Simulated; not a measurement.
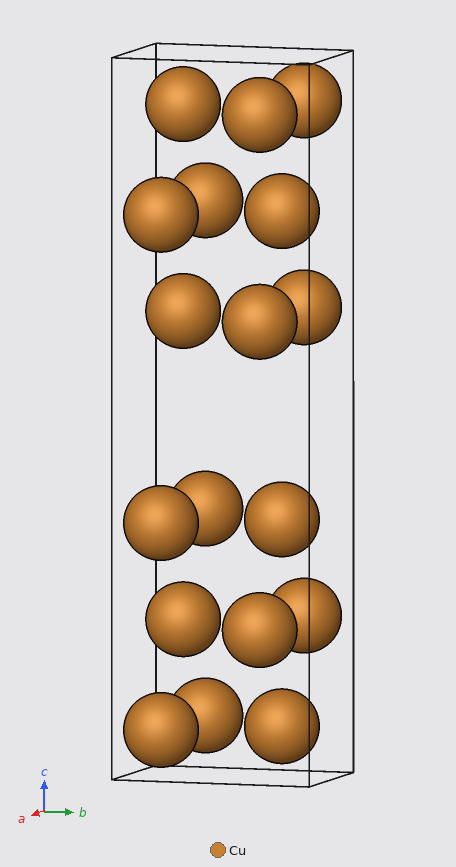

Structure drawing (spheres-only), viewed slightly off an axis. Atoms at the boundary of the conventional unit cell (the box) are drawn once for each face, edge or corner they touch.

> Give the number of atoms in the outlined cell.

12 (copper), counting shared atoms by their share.

> To which lattice type does it belong?

Base-centred orthorhombic.

> Name the space group.

Cmme (No. 67), with Cu on 4g, Cu on 4g and Cu on 4g.

The model was built from a structure listed in the Materials Project. The crystal was then opened or pressed together across a cut. It was run through an electronic-structure code as a DFT input.

Timing: the r2SCAN single point behind this took 2.1 min of wall time on 2 threads of Intel Xeon Platinum 8259CL (Skylake/Cascade Lake). Shared host; development build.
